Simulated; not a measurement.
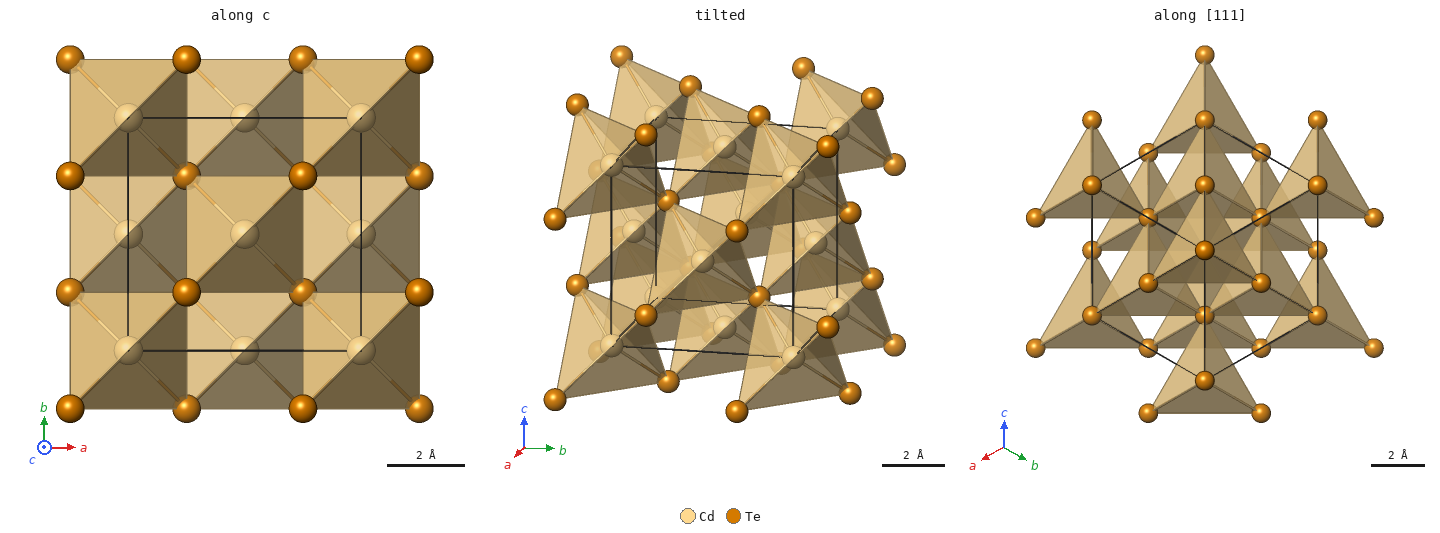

An orthographic polyhedral view of the structure, along the c axis, slightly off an axis and along [111]. The conventional unit cell is drawn as a box. A few atoms beyond the faces are included. Cell: a = 6.090 Å, b = 6.090 Å, c = 6.090 Å, α = 90.00°, β = 90.00°, γ = 90.00°.

What can be read from this drawing?

The material is CdTe. It belongs to space group F-43m (No. 216) and has a face-centred cubic lattice. The structure type is zinc blende (sphalerite type). It has 8 atoms to the cell (4 Cd, 4 Te). The polyhedra are CdTe4 tetrahedra; they share corners. Cd bonds to four Te in a tetrahedral arrangement at about 2.6 Å. Te is coordinated by four Cd in a tetrahedral arrangement at about 2.6 Å. The bonds build a three-dimensional framework.

The cell started as a structure as deposited in the Crystallography Open Database. The cell was then strained or its atoms displaced on purpose. It was run through an electronic-structure code as a DFT input.

At this level of theory the run's own cell isn't at rest (compressed, at 15 GPa), so its distances can differ from those at equilibrium, the more so the softer the solid.

The r2SCAN single point behind this (2 atoms in its input) took 7.4 s of wall time on one thread of AMD EPYC 7R43 (Zen 3), with a peak memory of 0.54 GiB. Command: `dft run input.yaml --threads 1 --pin off --max-ram 2560MiB --backend cpu --events-out ev --progress --plain --runs-dir out`. The host was shared with other jobs. The program was a development build.
